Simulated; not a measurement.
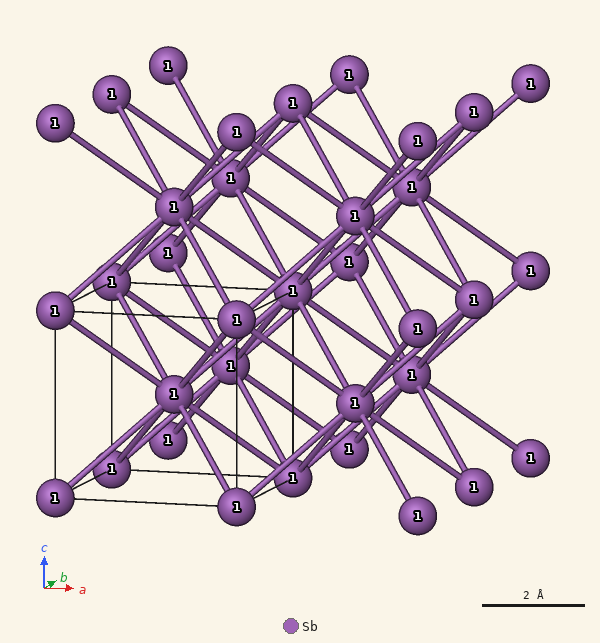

The starting point is a symmetric starting cell of Sb. The picture is a ball-and-stick view of the conventional cell (2 times the calculation's cell), repeated 2 × 2 × 2 with one cell outlined, seen slightly off an axis. Lengths and directions refer to the drawn axes.

Level of theory: DFT PBEsol, scalar-relativistic, plane waves, PAW. (plane-wave cutoff 420 eV; k-point mesh 16 × 16 × 16; occupations gaussian; smearing width 0.1 eV; no spin polarisation)

Change: All lengths are scaled by +2.9 % (volume +9.1 %), the atoms keeping their fractional coordinates. No relaxation follows. The starting cell wasn't computed here and needn't be at equilibrium, so the pressure needn't be due to the change alone.

> Predict the response.

The pressure is −5.2 GPa (not all of it need come from the change, since the unchanged cell can be under pressure at this level too). All forces vanish by symmetry. Near-neighbour distances before and after: Sb–Sb 3.241 → 3.336 Å. The space group stays Im-3m (No. 229).

Drawn alike, the variant:

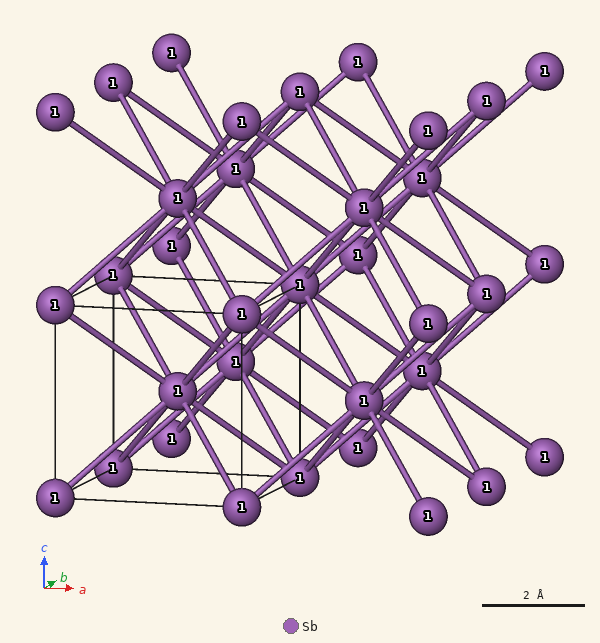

Time and hardware: the PBEsol single point behind this took 3 s on one thread (processor not recorded). Command: `dft run input.yaml --threads 1 --pin off --max-ram 1331MiB --backend cpu --events-out ev --progress --plain --runs-dir out`. The program was a development build.
